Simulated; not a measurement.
System: IrO₂, space group P4_2/mnm (No. 136).

The given structure:
```
Ir O
1.0
     4.52880    0.00000    0.00000
     0.00000    4.52880    0.00000
     0.00000    0.00000    3.17990
Ir O
2 4
Direct
  0.50000 0.50000 0.50000
  0.00000 0.00000 0.00000
  0.69160 0.69160 0.00000
  0.80840 0.19160 0.50000
  0.30840 0.30840 0.00000
  0.19160 0.80840 0.50000
```

One of the inputs:
```
crystal:
  lattice:
    - [4.4984917637, 0.0, 0.0]
    - [0.0, 4.4984917637, 0.0]
    - [0.0, 0.0, 3.1640417485]
  atoms:
    - { symbol: Ir, position: [0.5, 0.5, 0.5] }
    - { symbol: Ir, position: [0.0, 0.0, 0.0] }
    - { symbol: O, position: [0.6915166943, 0.6915166943, 0.0] }
    - { symbol: O, position: [0.8084833057, 0.1915166943, 0.5] }
    - { symbol: O, position: [0.3084833057, 0.3084833057, 0.0] }
    - { symbol: O, position: [0.1915166943, 0.8084833057, 0.5] }
basis:
  ecutwfc: 420
kpoints:
  mp_grid: { grid: [8, 8, 12] }
hamiltonian:
  xc: pbe
scf:
  occupations: { method: gaussian, width: 0.1 }
output:
  forces: true
  stress: true
  eigenvalues: true
relax:
  adjacent_minimum: "off"
  f_tol: 0.008
  max_steps: 50
  cell: { stress_tol: 0.08, p_target: 5.0 }
```

Command:
```bash
dft run input.yaml --threads 1 --pin off --max-ram 2560MiB --backend cpu --events-out ev --progress --plain --runs-dir out
```

Method: volume, enthalpy and cell of a crystal along a series of hydrostatic pressures at zero temperature, keeping its symmetry; changes are against the given cell; the k mesh follows the cell and the gap; plane waves with PAW datasets, Γ-centred k mesh. Level: PBE, no spin polarisation.

- wave cutoff: 420 eV
- occupations: Gaussian
- k mesh at zero pressure: 8×8×12
- smearing width at zero pressure: 0.1 eV

The change of b equals the change of a.

Predict the volume change and change of a against applied pressure. The applied pressure takes the values −2, 0, 2, 5, 10, 20, 40 GPa.

The volume change falls from 0.78 % at applied pressure −2 GPa to −10.97 % at 40 GPa. The change of a falls from 0.32 % at applied pressure −2 GPa to −4.73 % at 40 GPa. The solid is metallic at every point.

```
applied pressure (GPa)  volume change (%)  change of a (%)
                    -2               0.78             0.32
                     0               0.00             0.00
                     2              -0.74            -0.31
                     5              -1.81            -0.75
                    10              -3.44            -1.44
                    20              -6.32            -2.67
                    40             -10.97            -4.73
```

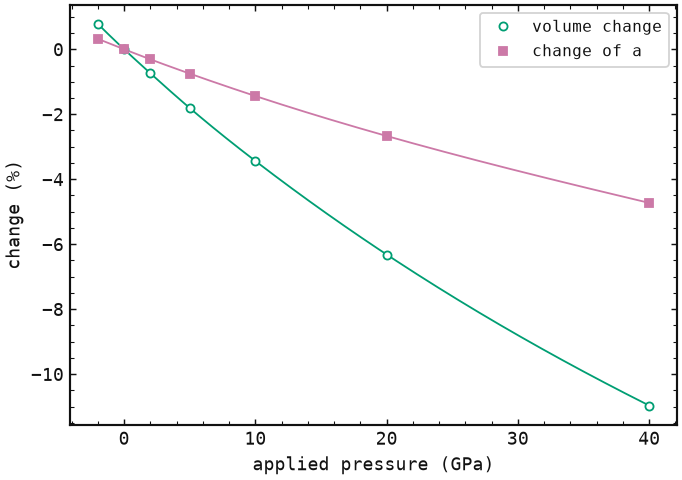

Keep in mind: no spin polarisation, a magnetic state may lie lower.

Run times: 7 timed runs behind this (inputs of 6 atoms) took 52 to 88 s of wall time each (median 73 s), on one thread of Arm Neoverse V1 or Arm Neoverse V2. Of these: PBE cell relaxation, 73 s. The hosts were shared, so the times are rough. The program was a development build.
